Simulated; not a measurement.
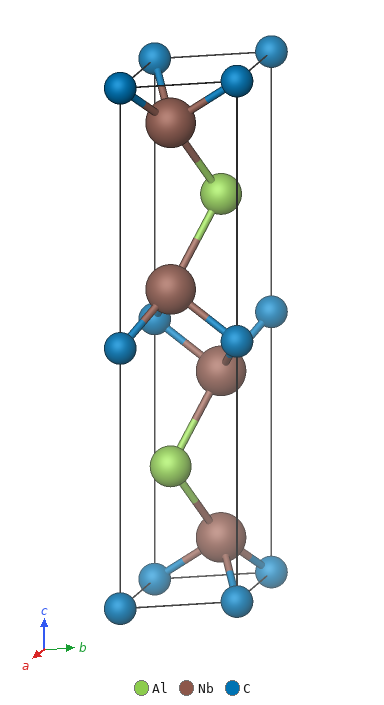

Drawn in the ball-and-stick manner and seen slightly off an axis. The edges of the conventional unit cell are marked.

Unit-cell dimensions: a = 3.066 Å, b = 3.066 Å, c = 13.767 Å, α = 90.00°, β = 90.00°, γ = 120.00°.

Treated as bonds: Al–Nb up to 3.25 Å, C–Nb up to 2.72 Å (cut-off distances).

### What composition does the cell have?

Nb2AlC. The cell holds 4 Nb, 2 Al, 2 C, counting shared atoms by their share.

### Space group?

P6_3/mmc (No. 194), with Al on 2d, Nb on 4f and C on 2a.

### Is the bonded network molecular, chain-like, layered or three-dimensional?

The bonds build a three-dimensional framework.

Its origin is a structure listed in the Materials Project. The geometry comes from a coarse first relaxation with DFT LDA, scalar-relativistic, plane waves, PAW.

Run time: the LDA cell relaxation behind this (8 atoms in its input) needed 12 s of wall time on 2 threads of virtual AMD Turin (Zen 5), with a peak memory of 0.45 GiB. The host was shared, so the time is rough. The program was a development build.
